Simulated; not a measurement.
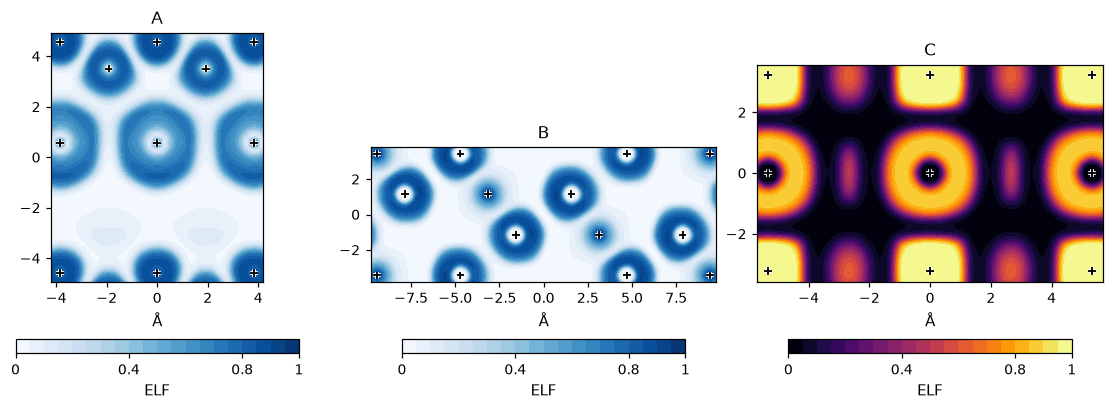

The ELF of 3 systems, each on a plane through atoms (crosses mark nuclei in the plane).

Level of theory: DFT, PBE, plane waves, PAW.

System 1: LuIO, the (100) plane of the conventional cell. Space group P4/nmm; started from the measured structure prototype, which need not be the ambient phase; computed pressure about 3 GPa in this cell.

System 2: CdBr₂, the (110) plane of the conventional cell. Space group R-3m; started from the measured structure prototype, which need not be the ambient phase; computed pressure about 2 GPa in this cell.

System 3: CsH, the (100) plane of the conventional cell. Space group P6₃/mmc; started from the wurtzite prototype, which need not be the ambient phase; changed on purpose from its base cell (uniaxial z strain +1.5%).

```cif
data_structure
_symmetry_space_group_name_H-M 'P 1'
_symmetry_Int_Tables_number 1
_cell_length_a 5.3394
_cell_length_b 5.3394
_cell_length_c 6.4469
_cell_angle_alpha 90.000
_cell_angle_beta 90.000
_cell_angle_gamma 120.000
_cell_volume 159.17
loop_
_atom_site_label
_atom_site_type_symbol
_atom_site_fract_x
_atom_site_fract_y
_atom_site_fract_z
_atom_site_occupancy
Cs1 Cs 0.33333 0.66667 0.75000 1
Cs2 Cs 0.66667 0.33333 0.25000 1
H1 H 0.33333 0.66667 0.25000 1
H2 H 0.66667 0.33333 0.75000 1
```

Question: Which map belongs to which system?

Answer: Panel A is system 1, LuIO: the plane holds Lu, I and O. Lu–O (2.20 Å): the ELF peaks at about 0.85 in the valence shell of O, 0.6 Å from its nucleus, and drops to about 0.15 between the two atoms (no localised pair shows between them). Panel B is system 2, CdBr₂: the plane holds Cd and Br. Cd–Br (2.78 Å): the ELF is about 0.30 at the midpoint and 0.15 at its lowest between the atoms; no shared electron pair shows on this line. Panel C is system 3, CsH: the plane holds Cs and H. Cs–H (3.22 Å): the ELF climbs to about 1 towards the hydrogen.

Timing: 3 timed runs behind this (PBE single point; inputs of 3 to 6 atoms) took 1.1 to 3.4 s of wall time each, on 4 threads of various Intel Xeon processors. Launch command: `dft run input.yaml --threads 4 --pin off --max-ram 4608MiB --backend cpu --events-out ev --progress --plain --runs-dir out`. The hosts were shared, and the program was a development build.
